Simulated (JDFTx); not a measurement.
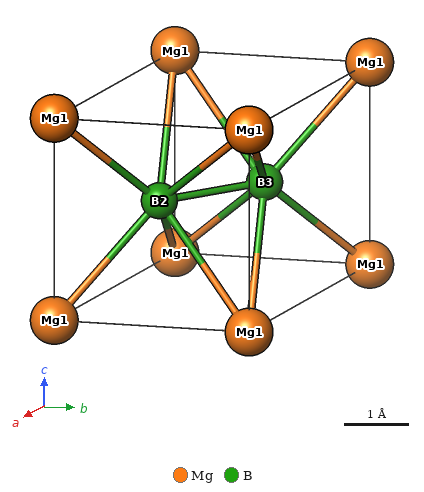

**Figure 1.** The starting structure (ball-and-stick view of the cell of the calculation, seen at an oblique angle; atoms are numbered from 1 in the order of the input). An atom can appear more than once, as a periodic image.

## Geometry relaxation of MgB₂ (part 1 of 2)

The run: geometry relaxation of MgB₂ (3 atoms in the cell). Method and program: Kohn-Sham DFT of a periodic cell, PBE, SG15-PBE-1.2, no spin polarisation (JDFTx 1.7.0 (patched build)).

The structure derives from an entry of the Crystallography Open Database.

### What the program printed
```
*************** JDFTx 1.7.0 (patched build) ***************

Input parsed successfully to the following command list (including defaults):
[... the input with its defaults ...]

---------- Setting up symmetries ----------

Found 24 point-group symmetries of the bravais lattice
Found 24 space-group symmetries with basis
Applied RMS atom displacement 2.7482e-10 bohrs to make symmetries exact.

---------- Initializing the Grid ----------
R =
[      5.82981      -2.9149            0  ]
[            0      5.04876            0  ]
[            0            0      6.65751  ]
unit cell volume = 195.952
G =
[    1.07777    0.62225         -0  ]
[          0     1.2445          0  ]
[          0         -0   0.943775  ]
Minimum fftbox size, Smin = [  48  48  56  ]
Chosen fftbox size, S = [  48  48  56  ]

---------- Initializing tighter grid for wavefunction operations ----------
R =
[      5.82981      -2.9149            0  ]
[            0      5.04876            0  ]
[            0            0      6.65751  ]
unit cell volume = 195.952
G =
[    1.07777    0.62225         -0  ]
[          0     1.2445          0  ]
[          0         -0   0.943775  ]
Minimum fftbox size, Smin = [  36  36  40  ]
Chosen fftbox size, S = [  36  36  40  ]

---------- Exchange Correlation functional ----------
Initalized PBE GGA exchange.
Initalized PBE GGA correlation.

---------- Setting up pseudopotentials ----------
Width of ionic core gaussian charges (only for fluid interactions / plotting) set to 0

Reading pseudopotential file 'pseudo/Mg.upf':
  'Mg' pseudopotential, 'PBE' functional
  Generated using ONCVPSP code by D. R. Hamann
  10 valence electrons, 0 orbitals, 4 projectors, 602 radial grid points, with lMax = 1
  Core radius for overlap checks: 2.17 bohrs.

Reading pseudopotential file 'pseudo/B.upf':
  'B' pseudopotential, 'PBE' functional
  Generated using ONCVPSP code by D. R. Hamann
  3 valence electrons, 0 orbitals, 4 projectors, 602 radial grid points, with lMax = 1
  Core radius for overlap checks: 1.60 bohrs.

Initialized 2 species with 3 total atoms.

Folded 1 k-points by 6x6x5 to 180 k-points.

---------- Setting up k-points, bands, fillings ----------
Reduced to 21 k-points under symmetry.
Computing the number of bands and number of electrons
Calculating initial fillings.
nElectrons:  16.000000   nBands: 14   nStates: 21

----- Setting up reduced wavefunction bases (one per k-point) -----
average nbasis = 2367.028 , ideal nbasis = 2367.741

---------- Setting up ewald sum ----------
Optimum gaussian width for ewald sums = 1.929478 bohr.
Real space sum over 1089 unit cells with max indices [  5  5  4  ]
Reciprocal space sum over 2535 terms with max indices [  6  6  7  ]

---------- Allocating electronic variables ----------
Initializing wave functions:  (No orbitals for LCAO)  bandwidth-limited random numbers

--------- Lattice Minimization ---------

Setting the auxilliary hamiltonian equal to the subspace hamiltonian.

-------- Electronic minimization -----------
Will mix electronic density at each iteration.
	FillingsUpdate:  mu: +0.776740582  nElectrons: 16.000000
	FillingsUpdate:  mu: +0.144078635  nElectrons: 16.000000
SCF: Cycle:  0   F: -47.190428726459984   dF: -1.625e+01   |Residual|: 3.159e+00   |deigs|: 2.257e+00
	FillingsUpdate:  mu: +0.326952380  nElectrons: 16.000000
SCF: Cycle:  1   F: -57.694673147588034   dF: -1.050e+01   |Residual|: 2.197e+00   |deigs|: 7.401e-01
	FillingsUpdate:  mu: +0.317728493  nElectrons: 16.000000
SCF: Cycle:  2   F: -59.912119431984827   dF: -2.217e+00   |Residual|: 4.557e-01   |deigs|: 9.316e-01
	FillingsUpdate:  mu: +0.335773076  nElectrons: 16.000000
SCF: Cycle:  3   F: -59.986756512521673   dF: -7.464e-02   |Residual|: 2.425e-01   |deigs|: 9.131e-02
	FillingsUpdate:  mu: +0.350535068  nElectrons: 16.000000
SCF: Cycle:  4   F: -60.012894366328297   dF: -2.614e-02   |Residual|: 5.208e-02   |deigs|: 2.421e-02
	FillingsUpdate:  mu: +0.350805269  nElectrons: 16.000000
SCF: Cycle:  5   F: -60.013046008357570   dF: -1.516e-04   |Residual|: 2.776e-02   |deigs|: 6.252e-03
	FillingsUpdate:  mu: +0.351618863  nElectrons: 16.000000
SCF: Cycle:  6   F: -60.013111596613960   dF: -6.559e-05   |Residual|: 7.656e-03   |deigs|: 5.827e-03
	FillingsUpdate:  mu: +0.351742463  nElectrons: 16.000000
SCF: Cycle:  7   F: -60.013115408270387   dF: -3.812e-06   |Residual|: 2.308e-03   |deigs|: 8.690e-04
	FillingsUpdate:  mu: +0.351719113  nElectrons: 16.000000
SCF: Cycle:  8   F: -60.013116964341755   dF: -1.556e-06   |Residual|: 4.349e-04   |deigs|: 3.704e-04
	FillingsUpdate:  mu: +0.351704436  nElectrons: 16.000000
SCF: Cycle:  9   F: -60.013117070295451   dF: -1.060e-07   |Residual|: 2.291e-04   |deigs|: 1.943e-04
	FillingsUpdate:  mu: +0.351702611  nElectrons: 16.000000
SCF: Cycle: 10   F: -60.013117080538876   dF: -1.024e-08   |Residual|: 2.187e-05   |deigs|: 1.444e-04
	FillingsUpdate:  mu: +0.351703736  nElectrons: 16.000000
SCF: Cycle: 11   F: -60.013117082323106   dF: -1.784e-09   |Residual|: 5.866e-06   |deigs|: 2.058e-04
	FillingsUpdate:  mu: +0.351704138  nElectrons: 16.000000
SCF: Cycle: 12   F: -60.013117082658788   dF: -3.357e-10   |Residual|: 4.835e-06   |deigs|: 2.141e-04
	FillingsUpdate:  mu: +0.351704037  nElectrons: 16.000000
SCF: Cycle: 13   F: -60.013117082787396   dF: -1.286e-10   |Residual|: 1.030e-06   |deigs|: 1.818e-04
SCF: Converged (|Delta E|<1.000000e-09 for 2 iters).

Setting wave functions to eigenvectors of Hamiltonian
# Lattice vectors:
R =
[      5.82981      -2.9149            0  ]
[            0      5.04876            0  ]
[            0            0      6.65751  ]
unit cell volume = 195.952

# Strain tensor in Cartesian coordinates:
[            0            0            0  ]
[            0            0            0  ]
[            0            0            0  ]

# Stress tensor in Cartesian coordinates [Eh/a0^3]:
[  7.33828e-07            0            0  ]
[            0  7.33828e-07            0  ]
[            0            0  0.000170837  ]

# Ionic positions in lattice coordinates:
ion Mg   0.000000000000000   0.000000000000000   0.000000000000000 1
ion B   0.666666666666667   0.333333333333333   0.500000000000000 1
ion B   0.333333333333333   0.666666666666667   0.500000000000000 1

# Forces in Cartesian coordinates:
force Mg   0.000000000000000   0.000000000000000   0.000000000000000 1
force B   0.000000000000000   0.000000000000000   0.000000000000000 1
force B   0.000000000000000   0.000000000000000   0.000000000000000 1

# Energy components:
   Eewald =      -36.9279620084457250
       EH =       15.2567006741817934
     Eloc =      -49.1371896733759073
      Enl =       -8.7989412767664295
      Exc =       -9.1743573792902513
       KE =       28.7689681593574740
-------------------------------------
     Etot =      -60.0127815043390456
       TS =        0.0003355784483523
-------------------------------------
        F =      -60.0131170827873959

LatticeMinimize: Iter:   0  F: -60.013117082787396  |grad|_K:  5.764e-03

-------- Electronic minimization -----------
Will mix electronic density at each iteration.
	FillingsUpdate:  mu: +0.351704037  nElectrons: 16.000000
	FillingsUpdate:  mu: +0.352128970  nElectrons: 16.000000
SCF: Cycle:  0   F: -60.013148373105466   dF: -3.243e-05   |Residual|: 3.223e-03   |deigs|: 2.204e-04
	FillingsUpdate:  mu: +0.352110239  nElectrons: 16.000000
SCF: Cycle:  1   F: -60.013149145532040   dF: -7.724e-07   |Residual|: 1.636e-03   |deigs|: 3.394e-04
	FillingsUpdate:  mu: +0.352092138  nElectrons: 16.000000
SCF: Cycle:  2   F: -60.013149501461832   dF: -3.559e-07   |Residual|: 3.032e-04   |deigs|: 3.388e-04
	FillingsUpdate:  mu: +0.352096257  nElectrons: 16.000000
SCF: Cycle:  3   F: -60.013149524691968   dF: -2.323e-08   |Residual|: 1.637e-04   |deigs|: 9.741e-05
	FillingsUpdate:  mu: +0.352094636  nElectrons: 16.000000
SCF: Cycle:  4   F: -60.013149528419675   dF: -3.728e-09   |Residual|: 1.720e-05   |deigs|: 5.019e-05
	FillingsUpdate:  mu: +0.352094798  nElectrons: 16.000000
SCF: Cycle:  5   F: -60.013149528810267   dF: -3.906e-10   |Residual|: 1.411e-05   |deigs|: 3.782e-05
	FillingsUpdate:  mu: +0.352094815  nElectrons: 16.000000
SCF: Cycle:  6   F: -60.013149528886075   dF: -7.581e-11   |Residual|: 7.356e-06   |deigs|: 4.245e-05
SCF: Converged (|Delta E|<1.000000e-09 for 2 iters).

Setting wave functions to eigenvectors of Hamiltonian
LatticeMinimize: 	Wolfe criterion not satisfied: alpha: 1  (E-E0)/|gdotd0|: -0.976749  gdotd/gdotd0: 0.952768 (taking cubic step)

-------- Electronic minimization -----------
Will mix electronic density at each iteration.
	FillingsUpdate:  mu: +0.352094815  nElectrons: 16.000000
	FillingsUpdate:  mu: +0.352934899  nElectrons: 16.000000
SCF: Cycle:  0   F: -60.013205283289778   dF: -1.301e-04   |Residual|: 6.486e-03   |deigs|: 9.539e-05
	FillingsUpdate:  mu: +0.352898983  nElectrons: 16.000000
SCF: Cycle:  1   F: -60.013208171093154   dF: -2.888e-06   |Residual|: 3.275e-03   |deigs|: 6.662e-04
	FillingsUpdate:  mu: +0.352865055  nElectrons: 16.000000
SCF: Cycle:  2   F: -60.013209518360483   dF: -1.347e-06   |Residual|: 6.056e-04   |deigs|: 6.639e-04
	FillingsUpdate:  mu: +0.352870952  nElectrons: 16.000000
SCF: Cycle:  3   F: -60.013209607760508   dF: -8.940e-08   |Residual|: 2.918e-04   |deigs|: 1.649e-04
	FillingsUpdate:  mu: +0.352868104  nElectrons: 16.000000
SCF: Cycle:  4   F: -60.013209619331420   dF: -1.157e-08   |Residual|: 3.080e-05   |deigs|: 4.863e-05
	FillingsUpdate:  mu: +0.352868372  nElectrons: 16.000000
SCF: Cycle:  5   F: -60.013209620678182   dF: -1.347e-09   |Residual|: 3.441e-05   |deigs|: 1.875e-05
	FillingsUpdate:  mu: +0.352868427  nElectrons: 16.000000
SCF: Cycle:  6   F: -60.013209620907411   dF: -2.292e-10   |Residual|: 2.026e-05   |deigs|: 1.954e-05
	FillingsUpdate:  mu: +0.352868490  nElectrons: 16.000000
SCF: Cycle:  7   F: -60.013209620975736   dF: -6.833e-11   |Residual|: 3.668e-06   |deigs|: 2.017e-05
SCF: Converged (|Delta E|<1.000000e-09 for 2 iters).

Setting wave functions to eigenvectors of Hamiltonian
# Lattice vectors:
R =
[      5.82973     -2.91487            0  ]
[            0      5.04869            0  ]
[            0            0       6.6377  ]
unit cell volume = 195.364

# Strain tensor in Cartesian coordinates:
[ -1.27869e-05            0            0  ]
[            0 -1.27869e-05            0  ]
[            0            0  -0.00297485  ]

# Stress tensor in Cartesian coordinates [Eh/a0^3]:
[ -2.68984e-06            0            0  ]
[            0 -2.68984e-06            0  ]
[            0            0  0.000146415  ]

# Ionic positions in lattice coordinates:
ion Mg  -0.000000000000000   0.000000000000000  -0.000000000000000 1
ion B   0.666666666666667   0.333333333333333   0.500000000000000 1
ion B   0.333333333333333   0.666666666666667   0.500000000000000 1

# Forces in Cartesian coordinates:
force Mg  -0.000000000000000  -0.000000000000000   0.000000000000000 1
force B  -0.000000000000000   0.000000000000000   0.000000000000000 1
force B  -0.000000000000000   0.000000000000000   0.000000000000000 1

# Energy components:
   Eewald =      -36.9655493780675357
       EH =       15.2415889032272656
     Eloc =      -49.0876674473526293
      Enl =       -8.7999895993367367
      Exc =       -9.1760987783283170
       KE =       28.7748112652549999
-------------------------------------
     Etot =      -60.0129050346029516
       TS =        0.0003045863727835
-------------------------------------
        F =      -60.0132096209757364

LatticeMinimize: Iter:   1  F: -60.013209620975736  |grad|_K:  4.926e-03  alpha:  3.000e+00  linmin: -9.995e-01

-------- Electronic minimization -----------
Will mix electronic density at each iteration.
	FillingsUpdate:  mu: +0.352868490  nElectrons: 16.000000
	FillingsUpdate:  mu: +0.359018808  nElectrons: 16.000000
SCF: Cycle:  0   F: -60.013167018939839   dF: -9.192e-03   |Residual|: 5.300e-02   |deigs|: 6.874e-04
	FillingsUpdate:  mu: +0.358739722  nElectrons: 16.000000
SCF: Cycle:  1   F: -60.013353875809052   dF: -1.869e-04   |Residual|: 2.675e-02   |deigs|: 5.237e-03
	FillingsUpdate:  mu: +0.358490231  nElectrons: 16.000000
SCF: Cycle:  2   F: -60.013433719913905   dF: -7.984e-05   |Residual|: 5.084e-03   |deigs|: 5.096e-03
	FillingsUpdate:  mu: +0.358520128  nElectrons: 16.000000
SCF: Cycle:  3   F: -60.013435433662401   dF: -1.714e-06   |Residual|: 1.708e-03   |deigs|: 1.073e-03
	FillingsUpdate:  mu: +0.358504974  nElectrons: 16.000000
SCF: Cycle:  4   F: -60.013435631351570   dF: -1.977e-07   |Residual|: 3.345e-04   |deigs|: 1.290e-04
	FillingsUpdate:  mu: +0.358506866  nElectrons: 16.000000
SCF: Cycle:  5   F: -60.013435651488912   dF: -2.014e-08   |Residual|: 8.826e-05   |deigs|: 6.850e-05
	FillingsUpdate:  mu: +0.358507793  nElectrons: 16.000000
SCF: Cycle:  6   F: -60.013435653885558   dF: -2.397e-09   |Residual|: 6.378e-05   |deigs|: 2.240e-05
	FillingsUpdate:  mu: +0.358507253  nElectrons: 16.000000
SCF: Cycle:  7   F: -60.013435654745408   dF: -8.598e-10   |Residual|: 1.700e-05   |deigs|: 1.922e-05
	FillingsUpdate:  mu: +0.358507313  nElectrons: 16.000000
SCF: Cycle:  8   F: -60.013435654824882   dF: -7.947e-11   |Residual|: 1.623e-05   |deigs|: 8.949e-06
SCF: Converged (|Delta E|<1.000000e-09 for 2 iters).

Setting wave functions to eigenvectors of Hamiltonian
# Lattice vectors:
R =
[      5.83194     -2.91597            0  ]
[  2.10968e-14       5.0506            0  ]
[            0            0      6.52885  ]
unit cell volume = 192.306

# Strain tensor in Cartesian coordinates:
[  0.000365421            0            0  ]
[            0  0.000365421            0  ]
[            0            0   -0.0193255  ]

# Stress tensor in Cartesian coordinates [Eh/a0^3]:
[ -6.73151e-06            0            0  ]
[            0 -6.73151e-06            0  ]
[            0            0 -1.18334e-05  ]

# Ionic positions in lattice coordinates:
ion Mg   0.000000000000000   0.000000000000000  -0.000000000000000 1
ion B   0.666666666666667   0.333333333333333   0.500000000000000 1
ion B   0.333333333333333   0.666666666666667   0.500000000000000 1

# Forces in Cartesian coordinates:
force Mg  -0.000000000000000  -0.000000000000000   0.000000000000000 1
force B   0.000000000000000   0.000000000000000  -0.000000000000000 1
force B   0.000000000000000  -0.000000000000000   0.000000000000000 1

# Energy components:
   Eewald =      -37.1631561833953299
       EH =       15.1622894675185016
     Eloc =      -48.8271167266992023
      Enl =       -8.8057202201765303
      Exc =       -9.1851939530774871
       KE =       28.8056731184855828
-------------------------------------
     Etot =      -60.0132244973444529
       TS =        0.0002111574804297
-------------------------------------
        F =      -60.0134356548248817

LatticeMinimize: Iter:   2  F: -60.013435654824882  |grad|_K:  5.028e-04  alpha:  1.000e+00  linmin:  7.583e-01
```

Command: `jdftx -c 1 -i MgB2.in -o MgB2.out`.
